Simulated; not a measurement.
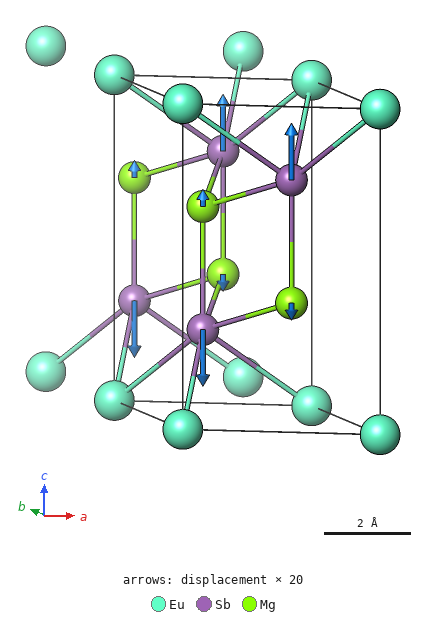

A relaxation of crystalline EuMg$_{2}$Sb$_{2}$ (set up in P-3m1). The starting structure is drawn; blue arrows show the displacements (the part carried along by the change of the cell is left out), magnified 20 times.

A ball-and-stick model of the cell of the calculation, repeated 1 × 2 × 1 with one cell outlined, seen slightly off an axis.

The run lets cell and atoms move.

Method: Kohn-Sham DFT of a periodic cell, PBEsol with D3(BJ), built-in PAW.

Input
```yaml
crystal:
  lattice:
    - [4.695, 0.0, 0.0]
    - [-2.3475, 4.0659892708, 0.0]
    - [0.0, 0.0, 7.724]
  atoms:
    - { symbol: Eu, position: [0.0, 0.0, 0.0], spin: 7.0 }
    - { symbol: Sb, position: [0.3333333333, 0.6666666667, 0.2529] }
    - { symbol: Sb, position: [0.6666666667, 0.3333333333, 0.7471] }
    - { symbol: Mg, position: [0.6666666667, 0.3333333333, 0.3692] }
    - { symbol: Mg, position: [0.3333333333, 0.6666666667, 0.6308] }
hamiltonian:
  xc: pbesol
  pseudopotentials: { kind: paw }
  dispersion: d3bj
magnetization:
  spin_polarized: true
kpoints:
  mp_grid: { grid: [7, 7, 4] }
scf:
  occupations: { method: fermi_dirac, width: 0.05 }
output:
  forces: true
  stress: true
relax:
  f_tol: 0.01
  max_steps: 40
  cell: { stress_tol: 0.05 }
```

Run as
```bash
dft run input.yaml --threads 2 --pin off --max-ram 5632MiB --backend cpu --events-out ev --progress --plain --runs-dir out
```

**Atoms of which element are displaced furthest, and by how much?**

Antimony: up to 0.068 Å, against 0.021 Å for magnesium.

**Describe the change and its energy.**

After 4 accepted moves (5 points after the start) the energy has fallen by 0.161 eV per cell of the calculation. The largest force component goes from 0.18 to 0.00029 eV/Å. The pressure goes from −3.29 to −0.01 GPa. The SCF was repeated once at an unchanged geometry on a basis and grid sized afresh for the cell, which shifted the energy by 2.9 meV per cell of the calculation at most. The largest moves relative to the cell, 0.068 Å, are those of Sb atoms. Largest moves by element: Sb 0.068 Å, Mg 0.021 Å. Eu stays in place. The drawn cell changes as follows: a = b 4.695 → 4.603 Å (−1.9 %), c 7.724 → 7.345 Å (−4.9 %); the volume changes by −8.6 %. Some distances before and after: Eu–Sb 3.341 → 3.204 Å, Mg–Sb 2.919 → 2.865 Å, Mg–Sb 2.856 → 2.806 Å. Bond angles that change, for instance: Sb–Eu–Sb 90.7° → 88.2°, Sb–Eu–Sb 89.3° → 91.8°. The space group stays P-3m1 (No. 164). Cost: 55 s on 2 threads of Intel(R) Xeon(R) Platinum 8488C (Sapphire Rapids) (shared host), peak memory 0.69 GiB.

Limits of the set-up: 4f states are treated without a Hubbard U.
